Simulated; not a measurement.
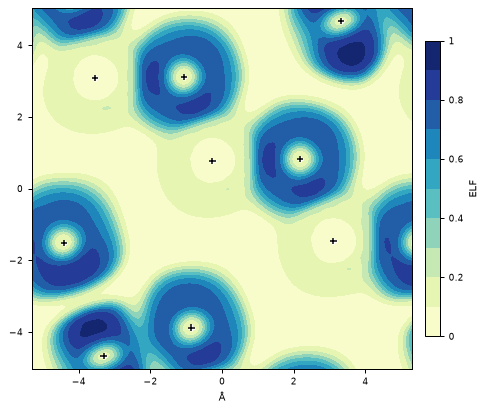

The electron localisation function on a plane through atoms (crosses mark nuclei in the plane).

Level of theory: DFT PBE, scalar-relativistic, plane waves, PAW.

Candidates:
A. ZrS, a = 5.23 Å, b = 5.23 Å, c = 5.23 Å, α = 90.00°, β = 90.00°, γ = 90.00°. Space group Fm-3m.
B. InGaP₂, a = 4.05 Å, b = 4.05 Å, c = 19.94 Å, α = 90.00°, β = 90.00°, γ = 120.00°. Space group R3m; a cell that goes back to a database of computed crystals (as listed there, or changed since), not necessarily the ambient phase.
C. Zn₁₅Se₁₇ (cell with a defect), a = 9.93 Å, b = 9.93 Å, c = 9.93 Å, α = 109.47°, β = 109.47°, γ = 109.47°. 

Which system is this?

Answer. Candidate C: Zn₁₅Se₁₇ on the (001) plane of the calculation cell, which holds Se and Zn. Se–Se (2.58 Å): the ELF is about 0.55 at the midpoint. Zn–Se (2.47 Å): the ELF is about 0.60 at the midpoint.

Cost: 3 timed runs behind this (inputs of 2 to 32 atoms) needed 16 s to 6.9 min of wall time each, on 1 to 4 threads of various Arm Neoverse and Intel Xeon processors. The hosts were shared with other jobs. The program was a development build.
